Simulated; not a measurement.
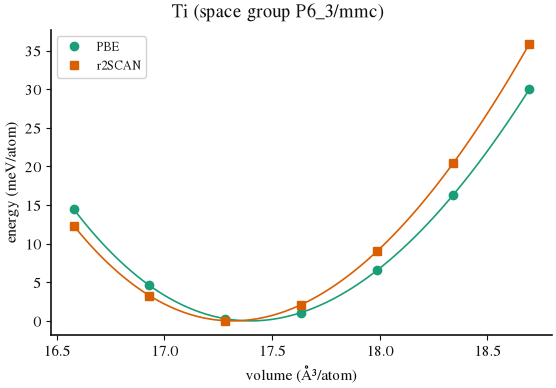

Calculation: plane-wave DFT, no spin polarisation; energies at scaled volumes of the given cell, shape and fractions fixed, counted from the fit's minimum, third-order Birch-Murnaghan fit. All runs: no spin polarisation.

k mesh 10×10×6; occupations Fermi–Dirac; smearing width 0.05 eV; potentials built-in PAW.

Caption: Energy against volume, with one curve for each functional, for Ti (space group P6_3/mmc).

Settings that differ: PBE: density cutoff 1680 eV, wave cutoff 420 eV; r2SCAN: density cutoff 2000 eV, wave cutoff 500 eV.

The fitted equilibrium volumes, smallest first, are r2SCAN 17.316, PBE 17.400 Å³/atom. The fitted bulk moduli, smallest first, are PBE 111.2, r2SCAN 117.7 GPa.

Keep in mind: the atomic fractions, and in a volume scan the shape, are frozen while scaling, which makes layered, chain and framework solids too stiff.

Timing: 16 timed runs behind this (inputs of 2 atoms) took 0.49 to 9 s of wall time each (median 1.1 s), on 2 threads of Intel Xeon 6975P-C (Granite Rapids). The hosts were shared, so the times are rough. The program was a development build.
